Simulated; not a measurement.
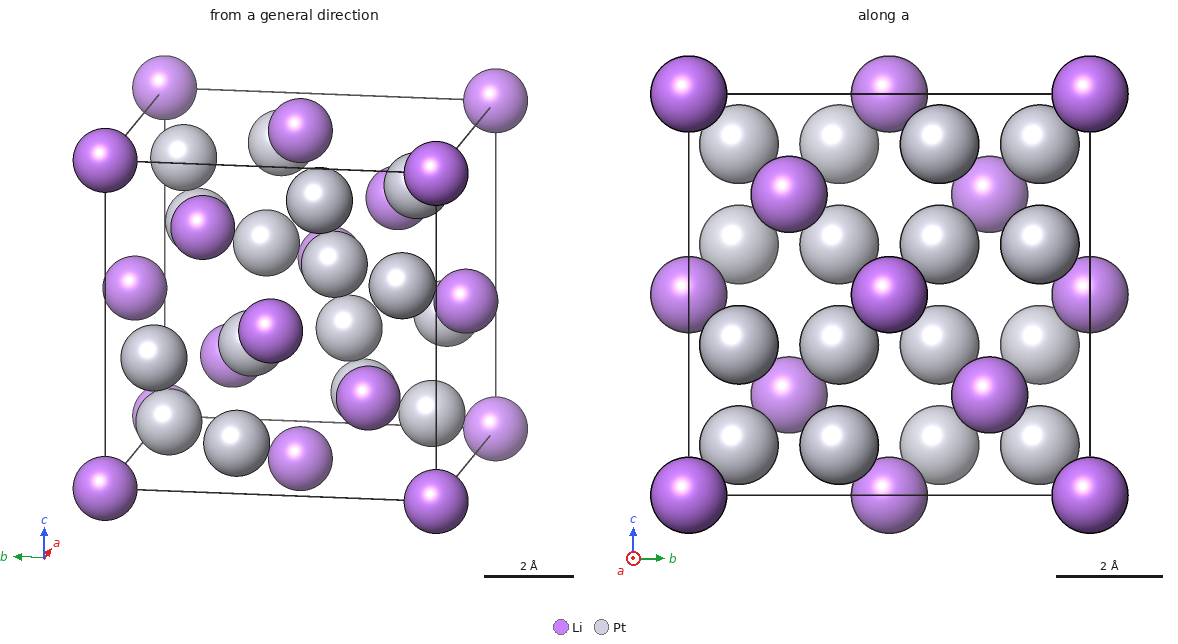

Shown here is a spheres-only view of the crystal, taken from a general direction and along the a axis. The outline marks the conventional unit cell.

Cell: a = 7.60 Å, b = 7.60 Å, c = 7.60 Å, α = 90.00°, β = 90.00°, γ = 90.00°.

> Find the formula by counting the atoms in the cell.

LiPt2. The cell holds 8 Li, 16 Pt, counting shared atoms by their share.

> What kind of lattice is this?

Face-centred cubic.

> Space group?

Fd-3m (No. 227), with Li on 8a and Pt on 16d.

> Name the structure type.

Cubic Laves phase (C15, MgCu₂ type).

Source of the structure: a structure as deposited in the Crystallography Open Database. Earlier steps of the study may have refined or changed the cell and positions. It was run through an electronic-structure code as a DFT input.

At this level of theory the cell isn't at rest (stretched, at -7 GPa), so its distances can differ from those at equilibrium, the more so the softer the solid.

The PBE single point behind this (6 atoms in its input) needed 2.2 s of wall time on one thread (processor not recorded). The program was a development build.
